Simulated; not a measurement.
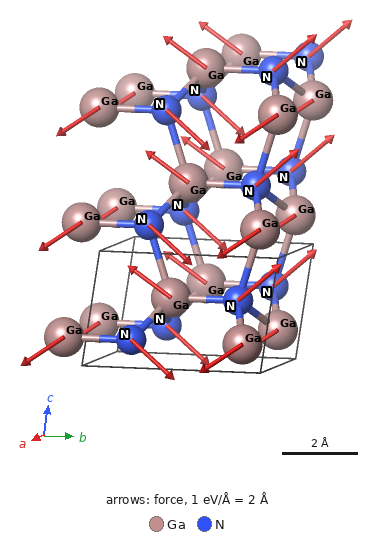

Starting geometry of a crystal of GaN (set up in Cmc2_1) with the computed forces as red arrows. Style: ball-and-stick. Shown: the cell of the calculation, repeated 2 × 1 × 3 with one cell outlined, slightly off an axis.

Case: film's bulk on the substrate's plane, third vector and atoms relaxed.

Computed with DFT PBE, scalar-relativistic, plane waves, PAW. Settings: plane-wave cutoff 420 eV; k-point mesh 9 × 6 × 9; occupations gaussian; smearing width 0.02 eV; no spin polarisation; cell relaxed at fixed a, b, gamma; force threshold 0.01 eV/Å; at most 50 steps.

### What follows when this structure is relaxed?

It isn't relaxed: the largest force vector, on N atoms, is 0.81 eV/Å. The atoms end up moving mostly along the starting forces (cosine between the two patterns 0.96). The largest moves relative to the cell, 0.035 Å, are those of N atoms. Largest moves by element: N 0.035 Å, Ga 0.022 Å. The volume changes by −2.0 %, with a unchanged at 3.130 Å, b unchanged at 5.018 Å, c 3.304 → 3.252 Å (−1.6 %), β 118.3° → 118.8°. Among the contacts that change: Ga–N 2.036 → 1.952 Å, Ga–N 1.890 → 1.930 Å. The space group stays Cmc2_1 (No. 36). The energy falls by 18.9 meV per atom in 4 accepted moves (6 points after the start). Largest force component: 0.61 eV/Å at the start, 0.00016 eV/Å at the end. The pressure goes from 6.54 to 9.23 GPa. The SCF was repeated twice at an unchanged geometry on a basis and grid sized afresh for the cell, which shifted the energy by 0.6 meV per atom at most. Cost: 18 s on 4 threads of Intel(R) Xeon(R) Platinum 8259CL CPU @ 2.50GHz (Skylake/Cascade Lake), with other jobs on the host, peak memory 0.52 GiB.
